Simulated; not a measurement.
**B12HN12 (charge +1): nudged elastic band (part 1 of 3)**

- system: B12HN12 (defect cell, 25 atoms in the cell, total charge +1)
- method: DFT PBE+D3(BJ), scalar-relativistic, plane waves, PAW, no spin polarisation

The structure derives from a Materials Project entry. It belongs to a series of runs on one base structure; here: climbing-image band for the jump of H by 1.41 A.

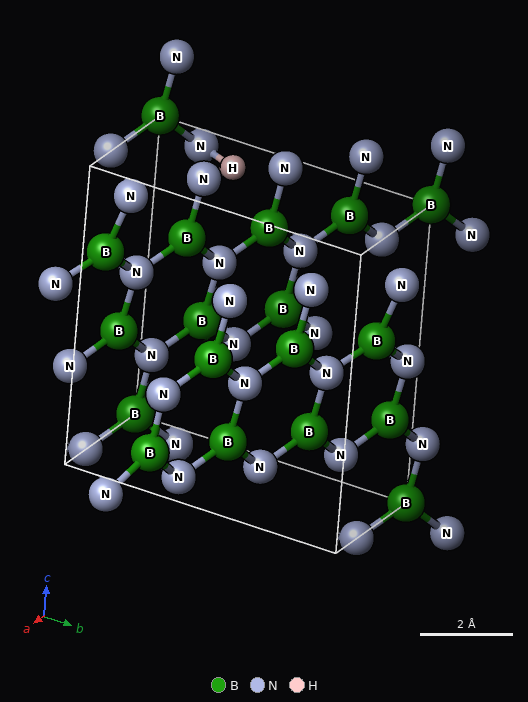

Fig. 1: The starting structure (ball-and-stick view of the cell of the calculation, seen slightly off an axis; bonded neighbours outside the cell are drawn too). Near neighbours in the crystal (not all of them lie inside the picture): B has 3 N at 1.42 to 1.53 Å; N has 3 B at 1.42 to 1.45 Å; N has 3 B at 1.53 Å and 1 H at 1.05 Å; H has 1 N at 1.05 Å.

Summary:

- outcome: converged
- highest image above the start: 0.687 eV
- highest image above the end: 0.687 eV
- electrons treated: 96
- hardware: 4 threads of Arm Neoverse V1, 24 GiB of memory available, shared host
- wall time: 1.7 min (CPU time 4.5 min)
- peak memory: 1 GiB

The k-point mesh may be coarse for a cell of this size, so the results may not be converged. The order of the saddle point was not checked.

The input:
```yaml
crystal:
  lattice:
    - [-3.7615274009, -3.3394822066, -4.3376638254]
    - [3.7615274009, -3.3394822066, 4.3376638254]
    - [-3.7615274009, 3.3394822066, 4.3376638254]
  atoms:
    - { symbol: B, position: [0.1670967996, 0.7492977538, 0.9172563371] }
    - { symbol: B, position: [1.0126715039, 0.0024747105, 0.0032931429] }
    - { symbol: B, position: [0.340747167, 0.5060856064, 0.8321340265] }
    - { symbol: B, position: [0.8396698724, 0.2633471375, 0.0904747576] }
    - { symbol: B, position: [0.6659536053, 0.500022421, 0.1678875444] }
    - { symbol: B, position: [0.16846032, 0.2513746759, 0.4169251547] }
    - { symbol: B, position: [0.4989003078, 0.7493588878, 0.2490071161] }
    - { symbol: B, position: [0.3287374049, -0.0054592825, 0.3326142459] }
    - { symbol: B, position: [0.998923845, 0.5000123169, 0.5008768489] }
    - { symbol: B, position: [0.8337606506, 0.7499689693, 0.5830111417] }
    - { symbol: B, position: [0.6660958812, 0.0025833789, 0.6566065353] }
    - { symbol: B, position: [0.5012716421, 0.2513967444, 0.7497116645] }
    - { symbol: "N", position: [0.1644108688, 0.0804168923, 0.2497305239] }
    - { symbol: "N", position: [0.9997119549, 0.333344025, 0.3339248719] }
    - { symbol: "N", position: [0.3304677453, 0.8301239074, 0.1664581704] }
    - { symbol: "N", position: [0.8322602939, 0.5825372043, 0.4170773609] }
    - { symbol: "N", position: [0.6662361075, 0.8329030059, 0.499333518] }
    - { symbol: "N", position: [0.1683549731, 0.5839238756, 0.7504241817] }
    - { symbol: "N", position: [0.497544952, 0.0804660797, 0.5828116046] }
    - { symbol: "N", position: [0.3384134047, 0.3373094631, 0.6656970208] }
    - { symbol: "N", position: [1.0002880451, 0.8328222529, 0.8334682791] }
    - { symbol: "N", position: [0.8773927489, 0.1274492477, 0.9168705789] }
    - { symbol: "N", position: [0.6662057856, 0.333327574, 1.0004275898] }
    - { symbol: "N", position: [0.5003213479, 0.583944268, 0.0823703741] }
    - { symbol: H, position: [0.0344544382, 0.2849131698, -0.0825558207] }
total_charge: 1
basis:
  ecutwfc: 420
  xc_grid: 2
kpoints:
  mp_grid: { grid: [2, 2, 2], shift: [0.5, 0.5, 0.5] }
hamiltonian:
  xc: pbe
  dispersion: d3bj
scf:
  occupations: { method: gaussian, width: 0.02 }
output:
  forces: true
neb:
  images: 5
  f_tol: 0.05
  max_iterations: 70
  order_check: false
  final_atoms:
    - { symbol: B, position: [0.1648730133, 0.7484648347, 0.9162476893] }
    - { symbol: B, position: [0.9925861663, -0.0086131405, -0.0013282273] }
    - { symbol: B, position: [0.3206618294, 0.490621639, 0.82313654] }
    - { symbol: B, position: [0.8344330255, 0.2501068083, 0.0837919133] }
    - { symbol: B, position: [0.6672374522, 0.4905106542, 0.169820831] }
    - { symbol: B, position: [0.1662365337, 0.2501595375, 0.4155342875] }
    - { symbol: B, position: [0.493663461, 0.7508048853, 0.2570105985] }
    - { symbol: B, position: [0.3344094884, 0.0019530039, 0.3344218053] }
    - { symbol: B, position: [1.0045959284, 0.503876841, 0.499136646] }
    - { symbol: B, position: [0.8320616912, 0.7484400224, 0.5834584356] }
    - { symbol: B, position: [0.667379728, 0.0019339391, 0.667402149] }
    - { symbol: B, position: [0.4995726828, 0.2492504911, 0.7495416521] }
    - { symbol: "N", position: [0.1649783603, 0.0820692087, 0.2489022359] }
    - { symbol: "N", position: [1.002865588, 0.3359904251, 0.3329894954] }
    - { symbol: "N", position: [0.3336213784, 0.834212917, 0.1669654034] }
    - { symbol: "N", position: [0.8357883813, 0.5852666526, 0.416254461] }
    - { symbol: "N", position: [0.6671275478, 0.8342218042, 0.5004551218] }
    - { symbol: "N", position: [0.1689224646, 0.5853196552, 0.7493393568] }
    - { symbol: "N", position: [0.5010730394, 0.084817067, 0.5836102437] }
    - { symbol: "N", position: [0.3330452883, 0.3331802341, 0.6658675412] }
    - { symbol: "N", position: [0.9949199286, 0.8272836161, 0.8322293917] }
    - { symbol: "N", position: [0.8330119854, 0.0820490262, 0.9169562534] }
    - { symbol: "N", position: [0.6670972258, 0.3330974104, 1.0000002317] }
    - { symbol: "N", position: [0.4559405844, 0.53947783, 0.0833898321] }
    - { symbol: H, position: [0.2988788951, 0.382989741, 0.0837920649] }
```

Launched with:
```bash
dft run input.yaml --threads 4 --pin off --max-ram 10240MiB --backend cpu --events-out ev --progress --plain --runs-dir out
```

What the program printed:
```
Warning: neb: disabling space-group detection — the band's intermediate images generally break the endpoint symmetry, so no spatial operation reduces the k-mesh or symmetrises the density, except that a semilocal band can use its path's symmetry ahead of convergence; time reversal is kept, so that k and −k are solved as one point where they differ and the mesh holds both, and exact exchange and, on two spinor components, a DFT+U term hold to it where the run has them: on two components no moment then forms, and a state that bears one, which a typed moment (crystal.atoms[].spin; refused beside efield: under a hybrid functional) reaches, can lie lower, under hf by electronvolts; crystal.symmetry.detect: false (a key that needs symmetry detection or time reversal refuses this as the deck is read) with time_reversal: false beside it drops time reversal too
Engine: dft, aarch64-unknown-linux-gnu
Pseudopotentials: kind: paw
Pseudopotential: B, paw, valence charge 3, recommended cutoff 420 eV (normal), B.paw
Pseudopotential: N, paw, valence charge 5, recommended cutoff 420 eV (normal), N.paw
Pseudopotential: H, paw, valence charge 1, recommended cutoff 420 eV (normal), H.paw
Functional definition: PBE
  parameter kappa = 0.804
  parameter beta = 0.06672455060314922
  exchange = pbe_x(kappa = kappa, mu = beta*pi^2/3)
  correlation = pbe_c(beta = beta)
parallel-image band execution: 4 concurrent image workers
NEB image 0
Crystal: 25 atoms, lattice volume = 217.951 Å³
Basis set: ecut = 420 eV, 4277 PW (Γ), exchange–correlation on 90×90×90 points (8 copies of the dense FFT grid, shifted against one another)
Bands: 73, of which v1, the nominal top of the filled ones, is band 48 counted from 1 (47 counted from 0)
Symmetry: 1 space group operations
k-points: 4 of 8 (time reversal used)
Non-local potential: B, projectors of the file, l = 0: 2, l = 1: 2, l = 2: 1
Non-local potential: N, projectors of the file, l = 0: 2, l = 1: 2, l = 2: 1
Non-local potential: H, projectors of the file, l = 0: 2, l = 1: 1
PAW form: soft (Blöchl's): semilocal exchange-correlation on the pseudo side does not see the compensation charge
PAW one-centre angular grid: B, 110 points (default); XC on 64 Gauss nodes
PAW one-centre angular grid: N, 110 points (default); XC on 64 Gauss nodes
PAW one-centre angular grid: H, 110 points (default); XC on 64 Gauss nodes
Initial density: superposition of atomic densities (neutral atoms scaled as one to the charged cell's electrons: chi_scale 0, normalization atom), corrected by the library's trained network
Initial wavefunctions: pseudopotential atomic-orbital guess
Functional: x = pbe(κ = 0.804, μ = 0.2195149727645171), c = pbe(β = 0.06672455060314922)
SCF iter   1: F=—  HF=-6533.873519 eV  |F-HF|=—  |Δ(HF+E_count)|=         —  Δρ=1.36e-2  dr2=4.04e-1  ethr=1.77e-3  ⟨swp⟩=6.0  Hψ=1321  notcnv=0  defer=47
preconditioner: auto → Resta (q_TF=auto, 2.380 Å⁻¹)  ε∞=3.4  [insulator: Δε(μ)=4.057 eV  Ē_g=15.968 eV  σ=0.020 eV  W_gap=1.00  n_scr=58 (ndim 8)  ℏωp=24.6 eV  f_vac=0.007  D(μ)=0.00/eV (n_scr^D=0)  ε∞_Penn≈3.4]
SCF iter   2: F=—  HF=-6533.760321 eV  |F-HF|=—  |Δ(HF+E_count)|=   1.13e-1  Δρ=3.30e-3  dr2=2.86e-2  ethr=4.21e-4  ⟨swp⟩=2.2  Hψ=506  notcnv=0  defer=72
SCF iter   3: F=—  HF=-6533.756636 eV  |F-HF|=—  |Δ(HF+E_count)|=   3.69e-3  Δρ=1.60e-3  dr2=7.65e-3  ethr=2.98e-5  ⟨swp⟩=3.0  Hψ=438  notcnv=0  defer=72
SCF iter   4: F=—  HF=-6533.755575 eV  |F-HF|=—  |Δ(HF+E_count)|=   1.06e-3  Δρ=2.94e-4  dr2=2.45e-4  ethr=7.97e-6  ⟨swp⟩=2.8  Hψ=422  notcnv=0  defer=72
SCF iter   5: F=—  HF=-6533.755672 eV  |F-HF|=—  |Δ(HF+E_count)|=   9.71e-5  Δρ=1.52e-4  dr2=4.74e-5  ethr=2.55e-7  ⟨swp⟩=2.0  Hψ=409  notcnv=0  defer=72
SCF iter   6: F=—  HF=-6533.755640 eV  |F-HF|=—  |Δ(HF+E_count)|=   3.22e-5  Δρ=3.46e-5  dr2=2.28e-6  ethr=4.94e-8  ⟨swp⟩=2.0  Hψ=412  notcnv=0  defer=72
SCF iter   7: F=—  HF=-6533.755644 eV  |F-HF|=—  |Δ(HF+E_count)|=   3.62e-6  Δρ=7.98e-6  dr2=1.25e-7  ethr=2.37e-9  ⟨swp⟩=2.0  Hψ=412  notcnv=0  defer=72
SCF iter   8: F=-6533.755644 eV  HF=-6533.755644 eV  |F-HF|=2.22e-8  |Δ(HF+E_count)|=   1.68e-7  Δρ=4.65e-6  dr2=4.29e-8  ethr=1.04e-10  ⟨swp⟩=4.5  Hψ=861  notcnv=0
SCF 1 converged in 8 iterations: F = -6533.755644 eV  dr2 = 4.29e-8
  greatest PAW one-centre occupation: 0.798 electrons in one spin orbital (limit 2), on the N atom at site 18 (counted from 0), in its partial waves of l = 0
NSCF: frozen V_eff on 4 k-points
NEB image 6
SCF iter   1: F=—  HF=-6533.873540 eV  |F-HF|=—  |Δ(HF+E_count)|=         —  Δρ=1.36e-2  dr2=4.04e-1  ethr=1.77e-3  ⟨swp⟩=6.0  Hψ=1324  notcnv=0  defer=44
SCF iter   2: F=—  HF=-6533.760368 eV  |F-HF|=—  |Δ(HF+E_count)|=   1.13e-1  Δρ=3.30e-3  dr2=2.86e-2  ethr=4.21e-4  ⟨swp⟩=2.2  Hψ=506  notcnv=0  defer=72
SCF iter   3: F=—  HF=-6533.756616 eV  |F-HF|=—  |Δ(HF+E_count)|=   3.75e-3  Δρ=1.60e-3  dr2=7.65e-3  ethr=2.98e-5  ⟨swp⟩=3.0  Hψ=438  notcnv=0  defer=72
SCF iter   4: F=—  HF=-6533.755545 eV  |F-HF|=—  |Δ(HF+E_count)|=   1.07e-3  Δρ=2.94e-4  dr2=2.46e-4  ethr=7.97e-6  ⟨swp⟩=2.5  Hψ=404  notcnv=0  defer=72
SCF iter   5: F=—  HF=-6533.755664 eV  |F-HF|=—  |Δ(HF+E_count)|=   1.19e-4  Δρ=1.53e-4  dr2=4.78e-5  ethr=2.56e-7  ⟨swp⟩=2.0  Hψ=409  notcnv=0  defer=72
SCF iter   6: F=—  HF=-6533.755640 eV  |F-HF|=—  |Δ(HF+E_count)|=   2.41e-5  Δρ=3.50e-5  dr2=2.30e-6  ethr=4.98e-8  ⟨swp⟩=2.0  Hψ=412  notcnv=0  defer=72
SCF iter   7: F=—  HF=-6533.755644 eV  |F-HF|=—  |Δ(HF+E_count)|=   3.66e-6  Δρ=8.79e-6  dr2=1.51e-7  ethr=2.40e-9  ⟨swp⟩=2.0  Hψ=412  notcnv=0  defer=72
SCF iter   8: F=-6533.755644 eV  HF=-6533.755644 eV  |F-HF|=1.92e-8  |Δ(HF+E_count)|=   1.57e-7  Δρ=4.84e-6  dr2=4.62e-8  ethr=1.04e-10  ⟨swp⟩=4.5  Hψ=858  notcnv=0
SCF 2 converged in 8 iterations: F = -6533.755644 eV  dr2 = 4.62e-8
[... from here on the iterations of each SCF are left out, up to the last one ...]
NSCF: frozen V_eff on 4 k-points
NEB end point (image 0): max|allowed force component| = 1.728e-2 eV/Å (the criterion of neb.relax_end_points is 1.000e-2)
NEB end point (image 6): max|allowed force component| = 1.728e-2 eV/Å (the criterion of neb.relax_end_points is 1.000e-2)
NEB image 1
preconditioner: auto → Resta (q_TF=auto, 2.380 Å⁻¹)  ε∞=3.4  [insulator: Δε(μ)=4.030 eV  Ē_g=15.893 eV  σ=0.020 eV  W_gap=1.00  n_scr=58 (ndim 8)  ℏωp=24.6 eV  f_vac=0.006  D(μ)=0.00/eV (n_scr^D=0)  ε∞_Penn≈3.4]
SCF 3 converged in 8 iterations: F = -6533.383580 eV  dr2 = 4.41e-8
NEB image 2
preconditioner: auto → Resta (q_TF=auto, 2.380 Å⁻¹)  ε∞=3.4  [insulator: Δε(μ)=3.653 eV  Ē_g=15.833 eV  σ=0.020 eV  W_gap=1.00  n_scr=58 (ndim 8)  ℏωp=24.6 eV  f_vac=0.006  D(μ)=0.00/eV (n_scr^D=0)  ε∞_Penn≈3.4]
SCF 4 converged in 8 iterations: F = -6532.808903 eV  dr2 = 4.74e-8
NEB image 3
preconditioner: auto → Resta (q_TF=auto, 2.380 Å⁻¹)  ε∞=3.4  [insulator: Δε(μ)=3.408 eV  Ē_g=15.814 eV  σ=0.020 eV  W_gap=1.00  n_scr=58 (ndim 8)  ℏωp=24.6 eV  f_vac=0.006  D(μ)=0.00/eV (n_scr^D=0)  ε∞_Penn≈3.4]
SCF 5 converged in 8 iterations: F = -6532.561134 eV  dr2 = 7.32e-9
NEB image 4
SCF 6 converged in 8 iterations: F = -6532.808903 eV  dr2 = 4.70e-8
NEB image 5
preconditioner: auto → Resta (q_TF=auto, 2.380 Å⁻¹)  ε∞=3.4  [insulator: Δε(μ)=4.030 eV  Ē_g=15.891 eV  σ=0.020 eV  W_gap=1.00  n_scr=58 (ndim 8)  ℏωp=24.6 eV  f_vac=0.007  D(μ)=0.00/eV (n_scr^D=0)  ε∞_Penn≈3.4]
SCF 7 converged in 8 iterations: F = -6533.383580 eV  dr2 = 4.38e-8
NEB iter   1: max|band force component| = 2.354e0 eV/Å  barrier→ = 1.1945 eV  barrier← = 1.1945 eV  Δτ_max = 0.1700 Å  (56 SCF iters)
NEB image 1
Initial density: handed on by an earlier stage of this run
Initial wavefunctions: those handed on with the density
preconditioner: auto → Resta (q_TF=auto, 2.380 Å⁻¹)  ε∞=3.4  [insulator: Δε(μ)=3.892 eV  Ē_g=15.827 eV  σ=0.020 eV  W_gap=1.00  n_scr=58 (ndim 8)  ℏωp=24.6 eV  f_vac=0.026  D(μ)=0.00/eV (n_scr^D=0)  ε∞_Penn≈3.4]
SCF 8 converged in 7 iterations: F = -6533.608345 eV  dr2 = 8.71e-8
NEB image 2
preconditioner: auto → Resta (q_TF=auto, 2.380 Å⁻¹)  ε∞=3.4  [insulator: Δε(μ)=3.892 eV  Ē_g=15.770 eV  σ=0.020 eV  W_gap=1.00  n_scr=58 (ndim 8)  ℏωp=24.6 eV  f_vac=0.038  D(μ)=0.00/eV (n_scr^D=0)  ε∞_Penn≈3.4]
SCF 9 converged in 8 iterations: F = -6533.184716 eV  dr2 = 4.82e-8
NEB image 3
preconditioner: auto → Resta (q_TF=auto, 2.380 Å⁻¹)  ε∞=3.4  [insulator: Δε(μ)=3.897 eV  Ē_g=15.750 eV  σ=0.020 eV  W_gap=1.00  n_scr=58 (ndim 8)  ℏωp=24.6 eV  f_vac=0.045  D(μ)=0.00/eV (n_scr^D=0)  ε∞_Penn≈3.4]
SCF 10 converged in 8 iterations: F = -6532.975898 eV  dr2 = 4.74e-8
NEB image 4
SCF 11 converged in 8 iterations: F = -6533.184716 eV  dr2 = 4.56e-8
NEB image 5
SCF 12 converged in 7 iterations: F = -6533.608345 eV  dr2 = 8.69e-8
NEB iter   2: max|band force component| = 2.321e0 eV/Å  barrier→ = 0.7797 eV  barrier← = 0.7797 eV  Δτ_max = 0.1956 Å  (38 SCF iters)
[... from here on the SCF iterations and repeated set-up lines of each step are left out, up to the last step ...]
NEB image 1
SCF 13 converged in 8 iterations: F = -6533.557640 eV  dr2 = 1.53e-8
NEB image 2
SCF 14 converged in 8 iterations: F = -6533.133559 eV  dr2 = 7.58e-8
NEB image 3
SCF 15 converged in 7 iterations: F = -6533.038717 eV  dr2 = 6.97e-8
NEB image 4
SCF 16 converged in 8 iterations: F = -6533.133556 eV  dr2 = 7.97e-8
NEB image 5
SCF 17 converged in 8 iterations: F = -6533.557641 eV  dr2 = 1.53e-8
```
